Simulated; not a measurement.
# CsH: what the electrons do

Space group Fm-3m.

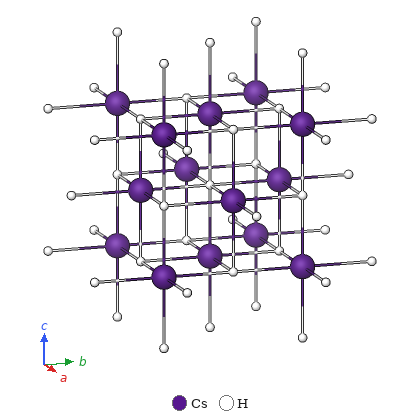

The conventional cell.

Input

```
crystal:
  lattice:
    - [0.0, 3.188, 3.188]
    - [3.188, 0.0, 3.188]
    - [3.188, 3.188, 0.0]
  atoms:
    - { symbol: Cs, position: [0.0, 0.0, 0.0] }
    - { symbol: H, position: [0.5, 0.5, 0.5] }
basis:
  ecutwfc: 420
  fft_grid_basis: typed
kpoints:
  mp_grid: { grid: [10, 10, 10] }
hamiltonian:
  xc: pbe
  pseudopotentials: { kind: paw }
scf:
  occupations: { method: gaussian, width: 0.05 }
output:
  forces: true
  stress: true
  eigenvalues: true
  bader: true
  write_density: true
  volumetric_format: npy
  elf: true
```

Command:

```sh
dft run input.yaml --threads 1 --pin off --max-ram 2560MiB --backend cpu --events-out ev --progress --plain --runs-dir out
```

The picture shows the conventional cell (a = 6.38 Å, b = 6.38 Å, c = 6.38 Å, α = 90.00°, β = 90.00°, γ = 90.00°).

These are results of DFT PBE, scalar-relativistic, plane waves, PAW, not measurements.

Core electrons are frozen (PAW), so the maps are meaningful between the atoms, not at the nuclei.

### 1. Bonding charge

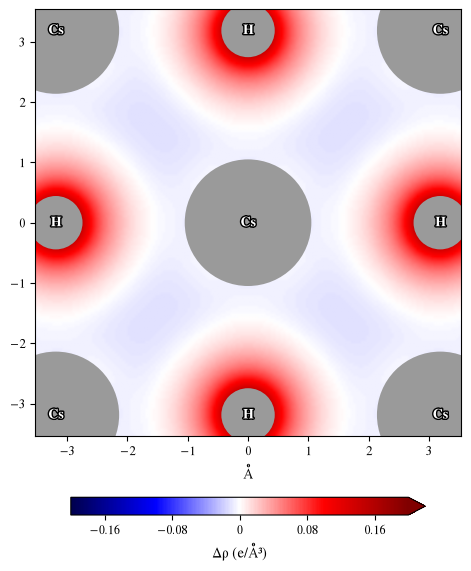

Bonding charge density, ρ(crystal) − Σ ρ(neutral atoms): a map on the (010) plane of the conventional cell, with grey discs over the atomic cores. Cores are masked to 1.0 Å (Cs) and 0.4 Å (H).

Where does charge go when the atoms form this crystal?

Answer. Cs–H (3.19 Å): Δρ is about zero at the midpoint, so little or no bond charge builds up halfway.
Over the whole cell, outside the masked cores, the largest gain lies at the edge of the masked core of H, and the largest loss, 0.015 e/Å³, lies 2.8 Å from a caesium nucleus and 2.8 Å from a hydrogen one.
In all about 0.21 e an atom is rearranged against the free atoms.
Bader charges: Cs +0.74 and H −0.74 e.

### 2. Moving an atom

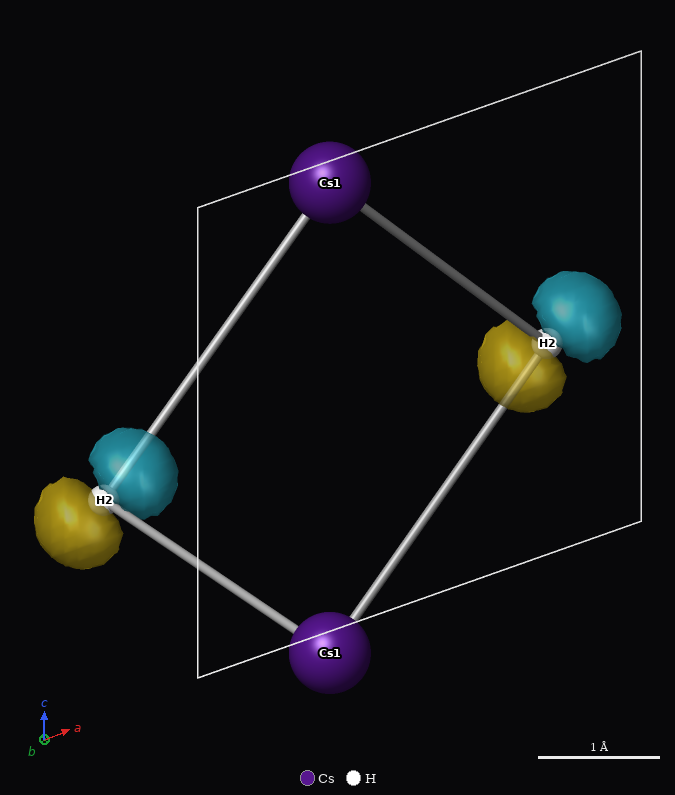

CsH: one atom of the 2-atom cell (and its periodic copies) was moved a little. Density after less density before, yellow at +0.04 and cyan at −0.04 e/Å³, seen along the b axis; cell a = 4.51 Å, b = 4.51 Å, c = 4.51 Å, α = 60.00°, β = 60.00°, γ = 60.00°. The lobes lie largely inside the PAW sphere, where the density is a smoothed one.

Which atom moved, and which way?

Answer. H2 moved towards the yellow lobe, down and to the left in the picture. In the run the shift was 0.05 Å roughly along [−1 1 −1] in the axes of the cell drawn.

What restoring force does the calculation give for this move?

Answer. The force on it changes by 0.03 eV/Å along the move, against it: a stiffness of about 0.51 eV/Å² for this sublattice shift.

### 3. Change of volume

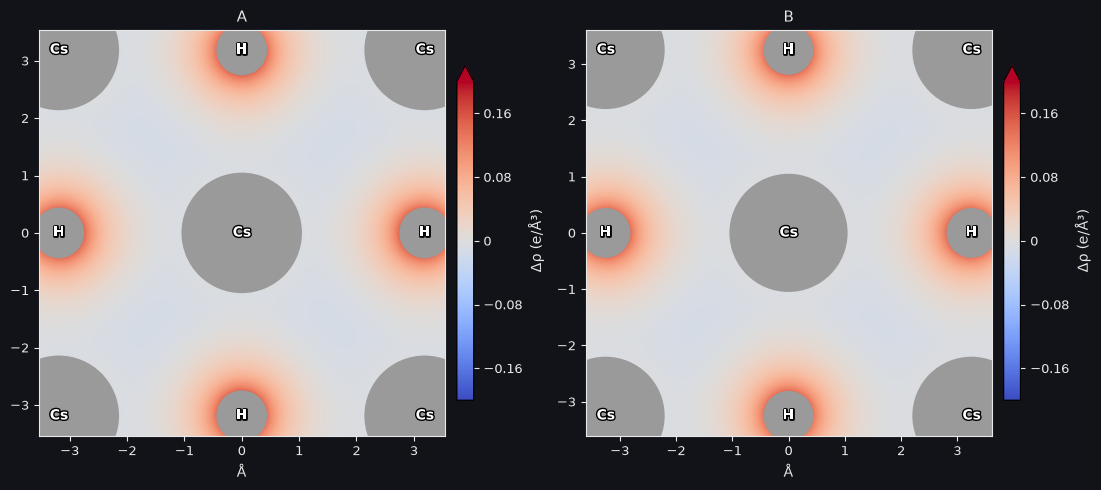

CsH: deformation density on the (001) plane of the conventional cell at two volumes, with the same fractional coordinates and one colour scale. Grey discs cover the cores. Panel B has 106 % of the volume of panel A.

What changes between the database cell and the scaled one?

Answer. From A to B, Cs–H goes from 3.19 to 3.25 Å, and Δρ at its midpoint stays at about zero.
The pressure is 0.3 GPa in A and −0.3 GPa in B.
Bader charges in A: Cs +0.74 and H −0.74 e; in B: Cs +0.75 and H −0.75 e.
The rearranged charge is 0.21 e an atom in A and 0.21 e in B.

### 4. Putting it together

Charge passes from Cs (Pauling electronegativity 0.79) to H (2.20), the direction that the scale predicts. The two pressures give a mean stiffness −ΔP/Δln V of about 9 GPa over this range, with the atoms held at their fractional positions.

Run times: 14 s (base cell), 58 s (moved atom) and 15 s (scaled cell), on 1 thread of Arm Neoverse N1 (shared host).
